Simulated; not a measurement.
## Mo₄H: geometry relaxation (part 1 of 2)

The run: geometry relaxation of Mo₄H (slab, 5 atoms in the cell). Method and program: DFT PBEsol, scalar-relativistic, plane waves, PAW, no spin polarisation.

The structure derives from an entry of the Crystallography Open Database. The input holds or restrains some coordinates. It belongs to a series of runs on one base structure; here: H put at a top Mo site.

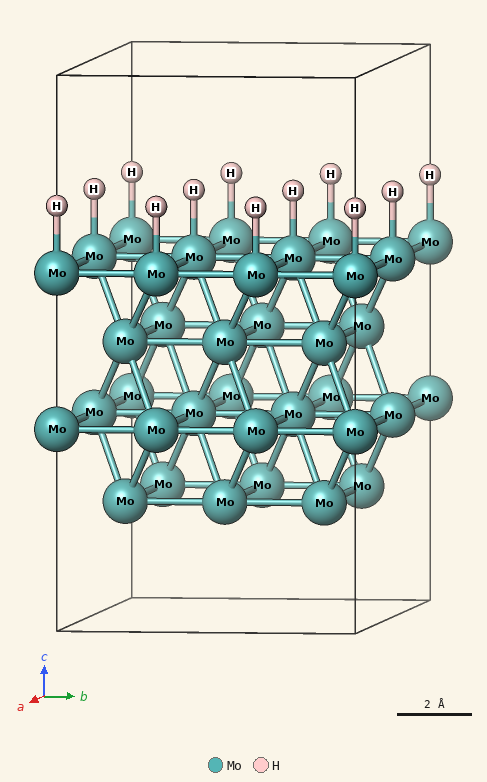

**Figure 1.** The input geometry (ball-and-stick view of the 2 × 3 repeat of the cell, with the vacuum cut short, seen slightly off an axis). An atom can appear more than once, as a periodic image.

Key numbers

- outcome: converged under the restraints of the input
- electrons treated: 57
- free energy: −19602.5764 eV
- work function, top face: 6.61 eV
- work function, bottom face: 4.75 eV
- Fermi energy: 3.778 eV
- gap on the k-point mesh: none (metallic)
- final volume: 177.53 Å³
- work function (upper face): 6.61 eV
- largest force (length of the vector) at the end, held atoms and coordinates included: 0.711 eV/Å
- hardware: 2 threads of AMD EPYC (Zen 5), 32 GiB of memory available, shared host
- wall time: 20 s (CPU time 39 s)
- peak memory: 0.57 GiB

Warnings of the run: the exchange-correlation potential is rough where the density is thin.

Input file
```yaml
crystal:
  lattice:
    - [2.710059232, 0.0, 0.0]
    - [-0.9033530773, 2.5550683472, 0.0]
    - [0.0, 0.0, 25.6382622912]
  atoms:
    - { symbol: Mo, position: [0.5, 0.5, 0.3315357299] }
    - { symbol: Mo, position: [0.0, 0.0, 0.417842441] }
    - { symbol: Mo, position: [0.5, 0.5, 0.5041719012] }
    - { symbol: Mo, position: [0.0, 0.0, 0.5867100357] }
    - { symbol: H, position: [0.0, 0.0, 0.6592578542] }
basis:
  ecutwfc: 420
kpoints:
  mp_grid: { grid: [11, 11, 1] }
hamiltonian:
  xc: pbesol
scf:
  occupations: { method: gaussian, width: 0.1 }
output:
  forces: true
  eigenvalues: true
  write_density: true
  write_potential: true
  elf: true
  volumetric_format: npy
relax:
  adjacent_minimum: "off"
  f_tol: 0.03
  max_steps: 70
  constraints: [{ sites: [0, 1] }]
efield:
  axis: 3
  dipole_correction: true
  ramp_width: 0.04
```

Command:
```bash
dft run input.yaml --threads 2 --pin off --max-ram 5120MiB --backend cpu --events-out ev --progress --plain --runs-dir out
```

What the program printed
```
Engine: dft, x86_64-unknown-linux-gnu
Pseudopotentials: kind: paw
Pseudopotential: Mo, paw, valence charge 14, recommended cutoff 420 eV (normal), Mo.paw
Pseudopotential: H, paw, valence charge 1, recommended cutoff 420 eV (normal), H.paw
Functional definition: PBEsol
  exchange = pbesol_x
  correlation = pbesol_c
Crystal: 5 atoms, lattice volume = 177.529 Å³
Basis set: ecut = 420 eV, 3539 PW (Γ), exchange–correlation on 40×40×360 points (8 copies of the dense FFT grid, shifted against one another)
Bands: 35, of which v1, the nominal top of the filled ones, is band 29 counted from 1 (28 counted from 0)
Symmetry: 4 space group operations
Space group: Cmm2 (ITA 35), of the structure as read, at distance tolerance 5.6e-5 Å
k-points: 36 of 121
Non-local potential: Mo, projectors of the file, l = 0: 3, l = 1: 2, l = 2: 2, l = 3: 1
Non-local potential: H, projectors of the file, l = 0: 2, l = 1: 1
PAW form: soft (Blöchl's): semilocal exchange-correlation on the pseudo side does not see the compensation charge
PAW frozen core: Mo, regenerated for the run's functional, and the local potential with it (the file was generated under x = pbe(κ = 0.804, μ = 0.2195149727645171), c = pbe(β = 0.06672455060314922))
PAW one-centre angular grid: Mo, 590 points (default); XC on 64 Gauss nodes
PAW one-centre angular grid: H, 110 points (default); XC on 64 Gauss nodes
Initial density: superposition of atomic densities (neutral atoms: chi_scale 0, normalization atom), corrected by the library's trained network
Initial wavefunctions: pseudopotential atomic-orbital guess
Functional: x = pbesol(κ = 0.804, μ = 0.12345679012345678), c = pbesol(β = 0.046)
SCF iter   1: F=—  HF=-19602.663266 eV  |F-HF|=—  |Δ(HF+E_count)|=         —  Δρ=1.45e-2  dr2=1.19e1  ethr=1.77e-3  p=-0.030 e·Å  D=-3.09e-2 V/Å  ΔV_dip=0.79 eV  dr2_dipole=5.24e0  V_vac-E_F(+/−)=5.97/5.17 eV  ⟨swp⟩=8.2  Hψ=6314  notcnv=0
efield: sawtooth ramp at fractional position 0.9754 (placed from the atoms, in the widest stretch of the axis that holds none; the zero of the levels goes with the place), width 0.0400; the density the first Hamiltonian is built on has a dipole p = -0.030 e·Å; the dipole correction subtracts the counter field D = -3.09e-2 V/Å, which shifts the + side's vacuum level by +0.79 eV against the − side's; the planar-averaged density in the ramp window peaks in size at 2.0e-5 e/Å³
preconditioner: auto → LDOS  [metal: Δε(μ)=0.025 eV  Ē_g=4.196 eV  σ=0.100 eV  W_gap=0.14  n_scr=18 (ndim 8)  ℏωp=13.9 eV  f_vac=0.561  D(μ)=2.93/eV (n_scr^D=14)  β→1.0]
SCF iter   2: F=—  HF=-19602.539652 eV  |F-HF|=—  |Δ(HF+E_count)|=   1.24e-1  Δρ=1.23e-2  dr2=4.54e0  ethr=1.77e-3  p=-0.074 e·Å  D=-7.50e-2 V/Å  ΔV_dip=1.92 eV  dr2_dipole=1.49e0  V_vac-E_F(+/−)=6.63/4.71 eV  ⟨swp⟩=2.0  Hψ=1730  notcnv=0  defer=47
SCF iter   3: F=—  HF=-19602.456372 eV  |F-HF|=—  |Δ(HF+E_count)|=   8.33e-2  Δρ=1.65e-3  dr2=6.59e-2  ethr=1.77e-3  p=-0.067 e·Å  D=-6.81e-2 V/Å  ΔV_dip=1.75 eV  dr2_dipole=2.75e-2  V_vac-E_F(+/−)=6.55/4.81 eV  ⟨swp⟩=1.9  Hψ=1451  notcnv=0  defer=40
SCF iter   4: F=—  HF=-19602.457771 eV  |F-HF|=—  |Δ(HF+E_count)|=   1.40e-3  Δρ=1.18e-3  dr2=1.92e-2  ethr=1.16e-4  p=-0.071 e·Å  D=-7.25e-2 V/Å  ΔV_dip=1.86 eV  dr2_dipole=5.99e-3  V_vac-E_F(+/−)=6.62/4.77 eV  ⟨swp⟩=1.8  Hψ=1585  notcnv=0  defer=39
SCF iter   5: F=—  HF=-19602.456952 eV  |F-HF|=—  |Δ(HF+E_count)|=   8.20e-4  Δρ=4.85e-4  dr2=4.00e-3  ethr=3.38e-5  p=-0.071 e·Å  D=-7.24e-2 V/Å  ΔV_dip=1.86 eV  dr2_dipole=1.57e-3  V_vac-E_F(+/−)=6.62/4.76 eV  ⟨swp⟩=1.6  Hψ=1350  notcnv=0  defer=39
SCF iter   6: F=—  HF=-19602.456807 eV  |F-HF|=—  |Δ(HF+E_count)|=   1.44e-4  Δρ=1.28e-4  dr2=3.46e-4  ethr=7.03e-6  p=-0.071 e·Å  D=-7.20e-2 V/Å  ΔV_dip=1.85 eV  dr2_dipole=1.10e-4  V_vac-E_F(+/−)=6.61/4.76 eV  ⟨swp⟩=1.9  Hψ=1451  notcnv=0  defer=39
SCF iter   7: F=-19602.456791 eV  HF=-19602.456803 eV  |F-HF|=1.19e-5  |Δ(HF+E_count)|=   4.52e-6  Δρ=3.61e-5  dr2=1.01e-5  ethr=3.95e-8  p=-0.071 e·Å  D=-7.19e-2 V/Å  ΔV_dip=1.84 eV  dr2_dipole=3.47e-6  V_vac-E_F(+/−)=6.61/4.77 eV  ⟨swp⟩=19.5  Hψ=13569  notcnv=0
SCF 1 converged in 7 iterations: F = -19602.456791 eV  dr2 = 1.01e-5
  greatest PAW one-centre occupation: 0.999 electrons in one spin orbital (limit 2), on the Mo atom at site 3 (counted from 0), in its partial waves of l = 0
relax step   1: F+E_penalty+E_count = -19602.45679069 eV  Δ(F+E_penalty+E_count) = +0.000e0 eV  max|allowed force component| = 1.753e0 eV/Å  Δτ_max = 0.0000 Å  (7 SCF iters, dr2 threshold 2.25e-5 eV, accepted)
Initial density: handed on by an earlier stage of this run
Initial wavefunctions: those handed on with the density
iter 1 solved again at ethr=5.81e-4 eV; its pass at ethr=3.10e-3 eV (dr2=3.31e-1 eV) is discarded
SCF iter   1: F=—  HF=-19602.516800 eV  |F-HF|=—  |Δ(HF+E_count)|=         —  Δρ=1.07e-2  dr2=3.07e-1  ethr=5.81e-4  p=-0.071 e·Å  D=-7.19e-2 V/Å  ΔV_dip=1.84 eV  dr2_dipole=1.05e-2  V_vac-E_F(+/−)=6.61/4.77 eV  ⟨swp⟩=2.0  Hψ=4906  notcnv=0  defer=40
efield: sawtooth ramp at fractional position 0.9754 (handed on by an earlier solve), width 0.0400; the density the first Hamiltonian is built on has a dipole p = -0.071 e·Å; the dipole correction subtracts the counter field D = -7.19e-2 V/Å, which shifts the + side's vacuum level by +1.84 eV against the − side's; the planar-averaged density in the ramp window peaks in size at 2.3e-6 e/Å³
preconditioner: auto → LDOS  [metal: Δε(μ)=0.043 eV  Ē_g=4.144 eV  σ=0.100 eV  W_gap=0.24  n_scr=18 (ndim 8)  ℏωp=13.9 eV  f_vac=0.564  D(μ)=3.62/eV (n_scr^D=14)  β→1.0]
SCF iter   2: F=—  HF=-19602.489619 eV  |F-HF|=—  |Δ(HF+E_count)|=   2.72e-2  Δρ=3.86e-3  dr2=1.19e-1  ethr=5.39e-4  p=-0.069 e·Å  D=-7.08e-2 V/Å  ΔV_dip=1.82 eV  dr2_dipole=8.12e-3  V_vac-E_F(+/−)=6.59/4.77 eV  ⟨swp⟩=2.6  Hψ=1906  notcnv=0  defer=40
SCF iter   3: F=—  HF=-19602.484273 eV  |F-HF|=—  |Δ(HF+E_count)|=   5.35e-3  Δρ=2.03e-3  dr2=2.57e-2  ethr=2.08e-4  p=-0.069 e·Å  D=-7.06e-2 V/Å  ΔV_dip=1.81 eV  dr2_dipole=6.36e-4  V_vac-E_F(+/−)=6.57/4.76 eV  ⟨swp⟩=2.7  Hψ=2301  notcnv=0  defer=39
SCF iter   4: F=—  HF=-19602.480273 eV  |F-HF|=—  |Δ(HF+E_count)|=   4.00e-3  Δρ=5.19e-4  dr2=1.48e-3  ethr=4.51e-5  p=-0.070 e·Å  D=-7.09e-2 V/Å  ΔV_dip=1.82 eV  dr2_dipole=5.08e-5  V_vac-E_F(+/−)=6.58/4.76 eV  ⟨swp⟩=2.9  Hψ=2126  notcnv=0  defer=40
SCF iter   5: F=—  HF=-19602.480242 eV  |F-HF|=—  |Δ(HF+E_count)|=   3.10e-5  Δρ=1.35e-4  dr2=7.05e-5  ethr=1.75e-7  p=-0.070 e·Å  D=-7.12e-2 V/Å  ΔV_dip=1.82 eV  dr2_dipole=3.93e-6  V_vac-E_F(+/−)=6.58/4.75 eV  ⟨swp⟩=20.3  Hψ=14754  notcnv=0
SCF iter   6: F=-19602.480246 eV  HF=-19602.480243 eV  |F-HF|=2.61e-6  |Δ(HF+E_count)|=   8.94e-7  Δρ=4.35e-5  dr2=3.12e-6  ethr=1.24e-7  p=-0.070 e·Å  D=-7.12e-2 V/Å  ΔV_dip=1.83 eV  dr2_dipole=3.40e-7  V_vac-E_F(+/−)=6.58/4.76 eV  ⟨swp⟩=15.6  Hψ=12550  notcnv=0
SCF 2 converged in 6 iterations: F = -19602.480246 eV  dr2 = 3.12e-6
relax step   2: F+E_penalty+E_count = -19602.48024595 eV  Δ(F+E_penalty+E_count) = -2.346e-2 eV  max|allowed force component| = 1.820e0 eV/Å  Δτ_max = 0.1443 Å  (6 SCF iters, dr2 threshold 1.00e-4 eV, accepted)
SCF iter   1: F=—  HF=-19602.581107 eV  |F-HF|=—  |Δ(HF+E_count)|=         —  Δρ=4.15e-3  dr2=9.10e-2  ethr=1.31e-3  p=-0.070 e·Å  D=-7.12e-2 V/Å  ΔV_dip=1.83 eV  dr2_dipole=2.75e-2  V_vac-E_F(+/−)=6.56/4.73 eV  ⟨swp⟩=2.2  Hψ=2434  notcnv=0  defer=34
efield: sawtooth ramp at fractional position 0.9754 (handed on by an earlier solve), width 0.0400; the density the first Hamiltonian is built on has a dipole p = -0.070 e·Å; the dipole correction subtracts the counter field D = -7.12e-2 V/Å, which shifts the + side's vacuum level by +1.83 eV against the − side's; the planar-averaged density in the ramp window peaks in size at 4.1e-6 e/Å³
preconditioner: auto → LDOS  [metal: Δε(μ)=0.065 eV  Ē_g=4.111 eV  σ=0.100 eV  W_gap=0.35  n_scr=18 (ndim 8)  ℏωp=13.9 eV  f_vac=0.563  D(μ)=3.34/eV (n_scr^D=14)  β→1.0]
SCF iter   2: F=—  HF=-19602.576854 eV  |F-HF|=—  |Δ(HF+E_count)|=   4.25e-3  Δρ=1.89e-3  dr2=1.72e-2  ethr=1.60e-4  p=-0.072 e·Å  D=-7.35e-2 V/Å  ΔV_dip=1.88 eV  dr2_dipole=1.86e-3  V_vac-E_F(+/−)=6.63/4.75 eV  ⟨swp⟩=2.0  Hψ=1968  notcnv=0  defer=36
SCF iter   3: F=—  HF=-19602.574974 eV  |F-HF|=—  |Δ(HF+E_count)|=   1.88e-3  Δρ=7.29e-4  dr2=2.65e-3  ethr=3.01e-5  p=-0.071 e·Å  D=-7.23e-2 V/Å  ΔV_dip=1.85 eV  dr2_dipole=7.72e-5  V_vac-E_F(+/−)=6.60/4.75 eV  ⟨swp⟩=3.2  Hψ=2195  notcnv=0  defer=36
SCF iter   4: F=—  HF=-19602.574510 eV  |F-HF|=—  |Δ(HF+E_count)|=   4.64e-4  Δρ=1.77e-4  dr2=1.58e-4  ethr=4.66e-6  p=-0.071 e·Å  D=-7.25e-2 V/Å  ΔV_dip=1.86 eV  dr2_dipole=2.35e-5  V_vac-E_F(+/−)=6.60/4.75 eV  ⟨swp⟩=2.5  Hψ=1896  notcnv=0  defer=36
SCF iter   5: F=-19602.574505 eV  HF=-19602.574506 eV  |F-HF|=1.23e-6  |Δ(HF+E_count)|=   4.01e-6  Δρ=5.49e-5  dr2=7.74e-6  ethr=1.75e-7  p=-0.071 e·Å  D=-7.26e-2 V/Å  ΔV_dip=1.86 eV  dr2_dipole=2.28e-7  V_vac-E_F(+/−)=6.61/4.75 eV  ⟨swp⟩=18.3  Hψ=13599  notcnv=0
SCF 3 converged in 5 iterations: F = -19602.574505 eV  dr2 = 7.74e-6
relax step   3: F+E_penalty+E_count = -19602.57450474 eV  Δ(F+E_penalty+E_count) = -9.426e-2 eV  max|allowed force component| = 2.269e-1 eV/Å  Δτ_max = 0.0888 Å  (5 SCF iters, dr2 threshold 1.00e-4 eV, accepted)
SCF iter   1: F=—  HF=-19602.576589 eV  |F-HF|=—  |Δ(HF+E_count)|=         —  Δρ=8.29e-4  dr2=4.81e-3  ethr=2.98e-5  p=-0.071 e·Å  D=-7.26e-2 V/Å  ΔV_dip=1.86 eV  dr2_dipole=1.18e-3  V_vac-E_F(+/−)=6.60/4.74 eV  ⟨swp⟩=2.0  Hψ=2243  notcnv=0  defer=4
efield: sawtooth ramp at fractional position 0.9754 (handed on by an earlier solve), width 0.0400; the density the first Hamiltonian is built on has a dipole p = -0.071 e·Å; the dipole correction subtracts the counter field D = -7.26e-2 V/Å, which shifts the + side's vacuum level by +1.86 eV against the − side's; the planar-averaged density in the ramp window peaks in size at 3.7e-6 e/Å³
preconditioner: auto → LDOS  [metal: Δε(μ)=0.074 eV  Ē_g=4.112 eV  σ=0.100 eV  W_gap=0.39  n_scr=18 (ndim 8)  ℏωp=13.9 eV  f_vac=0.563  D(μ)=3.18/eV (n_scr^D=14)  β→1.0]
SCF iter   2: F=—  HF=-19602.576412 eV  |F-HF|=—  |Δ(HF+E_count)|=   1.78e-4  Δρ=2.96e-4  dr2=3.50e-4  ethr=8.45e-6  p=-0.071 e·Å  D=-7.27e-2 V/Å  ΔV_dip=1.86 eV  dr2_dipole=3.95e-6  V_vac-E_F(+/−)=6.61/4.75 eV  ⟨swp⟩=1.6  Hψ=1590  notcnv=0  defer=5
SCF iter   3: F=—  HF=-19602.576381 eV  |F-HF|=—  |Δ(HF+E_count)|=   3.08e-5  Δρ=1.48e-4  dr2=9.31e-5  ethr=6.14e-7  p=-0.071 e·Å  D=-7.25e-2 V/Å  ΔV_dip=1.86 eV  dr2_dipole=1.20e-6  V_vac-E_F(+/−)=6.61/4.75 eV  ⟨swp⟩=3.5  Hψ=2534  notcnv=0  defer=5
SCF iter   4: F=—  HF=-19602.576372 eV  |F-HF|=—  |Δ(HF+E_count)|=   8.60e-6  Δρ=3.90e-5  dr2=8.71e-6  ethr=1.63e-7  p=-0.071 e·Å  D=-7.26e-2 V/Å  ΔV_dip=1.86 eV  dr2_dipole=6.45e-8  V_vac-E_F(+/−)=6.61/4.75 eV  ⟨swp⟩=2.1  Hψ=1629  notcnv=0  defer=5
SCF iter   5: F=-19602.576372 eV  HF=-19602.576372 eV  |F-HF|=7.16e-8  |Δ(HF+E_count)|=   1.51e-8  Δρ=9.03e-6  dr2=2.73e-7  ethr=5.64e-9  p=-0.071 e·Å  D=-7.26e-2 V/Å  ΔV_dip=1.86 eV  dr2_dipole=1.71e-8  V_vac-E_F(+/−)=6.61/4.75 eV  ⟨swp⟩=17.2  Hψ=11870  notcnv=0
SCF 4 converged in 5 iterations: F = -19602.576372 eV  dr2 = 2.73e-7
relax step   4: F+E_penalty+E_count = -19602.57637208 eV  Δ(F+E_penalty+E_count) = -1.867e-3 eV  max|allowed force component| = 1.881e-2 eV/Å  Δτ_max = 0.0093 Å  (5 SCF iters, dr2 threshold 3.22e-6 eV, accepted)
iter 1 solved again at ethr=4.79e-10 eV; its pass at ethr=3.10e-3 eV (dr2=2.73e-7 eV) is discarded
SCF iter   1: F=—  HF=-19602.576368 eV  |F-HF|=—  |Δ(HF+E_count)|=         —  Δρ=9.04e-6  dr2=2.73e-7  ethr=4.79e-10  p=-0.071 e·Å  D=-7.26e-2 V/Å  ΔV_dip=1.86 eV  dr2_dipole=1.71e-8  V_vac-E_F(+/−)=6.61/4.75 eV  ⟨swp⟩=1.0  Hψ=3384  notcnv=0
efield: sawtooth ramp at fractional position 0.9754 (handed on by an earlier solve), width 0.0400; the density the first Hamiltonian is built on has a dipole p = -0.071 e·Å; the dipole correction subtracts the counter field D = -7.26e-2 V/Å, which shifts the + side's vacuum level by +1.86 eV against the − side's; the planar-averaged density in the ramp window peaks in size at 3.2e-6 e/Å³
preconditioner: auto → LDOS  [metal: Δε(μ)=0.073 eV  Ē_g=4.113 eV  σ=0.100 eV  W_gap=0.39  n_scr=18 (ndim 8)  ℏωp=13.9 eV  f_vac=0.563  D(μ)=3.15/eV (n_scr^D=14)  β→1.0]
SCF iter   2: F=—  HF=-19602.576372 eV  |F-HF|=—  |Δ(HF+E_count)|=   4.21e-6  Δρ=7.14e-6  dr2=2.79e-7  ethr=4.78e-10  p=-0.071 e·Å  D=-7.27e-2 V/Å  ΔV_dip=1.86 eV  dr2_dipole=5.30e-10  V_vac-E_F(+/−)=6.61/4.75 eV  ⟨swp⟩=2.1  Hψ=2064  notcnv=0
SCF iter   3: F=-19602.576372 eV  HF=-19602.576372 eV  |F-HF|=1.17e-8  |Δ(HF+E_count)|=   4.40e-9  Δρ=2.07e-6  dr2=1.49e-8  ethr=1.75e-10  p=-0.071 e·Å  D=-7.27e-2 V/Å  ΔV_dip=1.86 eV  dr2_dipole=1.16e-9  V_vac-E_F(+/−)=6.61/4.75 eV  ⟨swp⟩=9.8  Hψ=10128  notcnv=0
SCF 5 converged in 3 iterations: F = -19602.576372 eV  dr2 = 1.49e-8
relax step   5: F+E_penalty+E_count = -19602.57637227 eV  Δ(F+E_penalty+E_count) = -1.902e-7 eV  max|allowed force component| = 1.870e-2 eV/Å  Δτ_max = 0.0000 Å  (3 SCF iters, accepted)
```

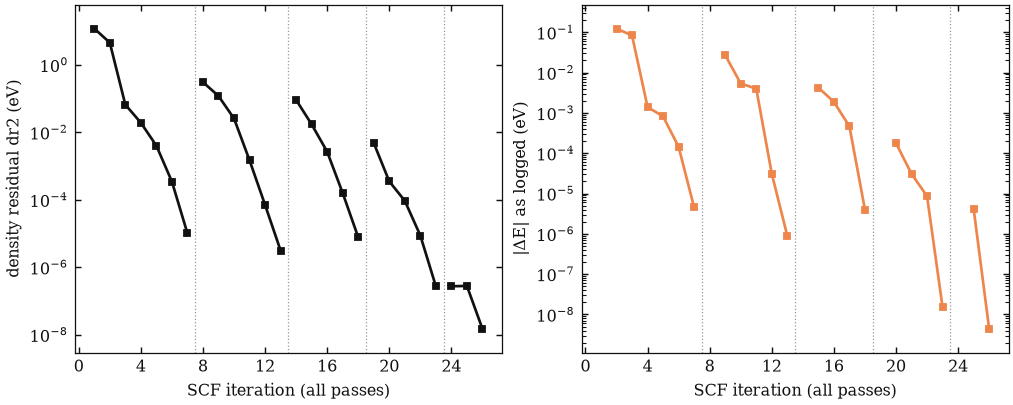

**Figure 2.** Convergence of the self-consistent field: density residual dr2 and size of the energy change against the SCF iteration. The dotted lines part the SCF passes of the relaxation: geometry steps, rejected trials and re-solves on a re-selected basis. The 5 passes take 3 to 7 iterations each, 26 in all.
